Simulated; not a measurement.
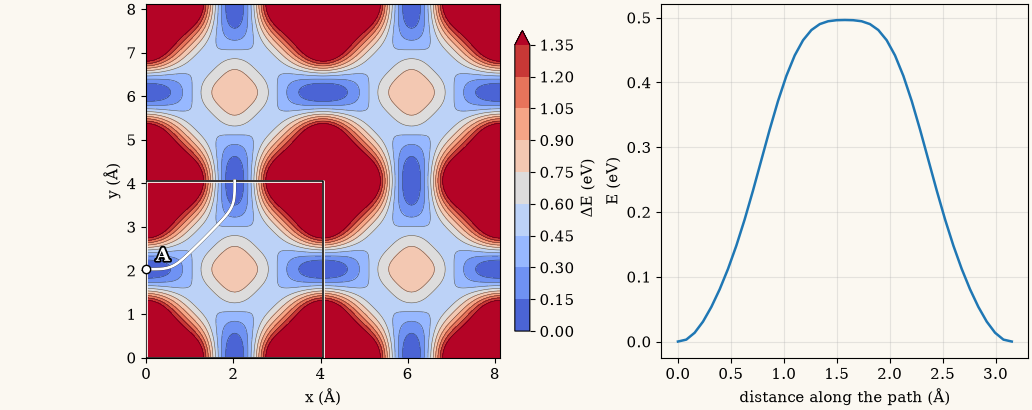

Ni on a SnS(100) slab cut from the Fm-3m phase (6 atoms of substrate and one adsorbate in a 1 × 1 cell). One Ni atom a 1 × 1 cell is placed over a mesh of places on the rigid (1 0 0) surface, and only its height is relaxed. Places are given modulo a cell vector. The map is drawn in real space over the plane of the surface. The grid has 6 × 6 points. Energies: eV, counted from the lowest grid point. With one adsorbate in each 1 × 1 cell, its nearest image is 4.1 Å away, so neighbouring adsorbates interact. The calculation used DFT PBEsol, scalar-relativistic, plane waves, PAW.

In the figure: filled contours, a line along the lowest path, the outline of one cell of the 2 × 2 shown, one colour for all values above the top of the scale, the energy along the path at the right, the start A. Between grid points the surface is interpolated.

Describe the path and its barrier.

Answer. The easiest path leads from the well at a fourfold hollow (S–S–Sn–Sn), (0/6, 3/6) of the cell vectors to a well of about the same depth at a fourfold hollow (S–S–Sn–Sn), (3/6, 0/6) of the cell vectors. Its highest point lies about 0.5 eV above the bottom of the first well on the interpolated surface, at (2/6, 4/6) of the cell vectors [nearest 1 S at 2.00 Å]. This is the barrier on the constrained surface; relaxing the other coordinates would change it.
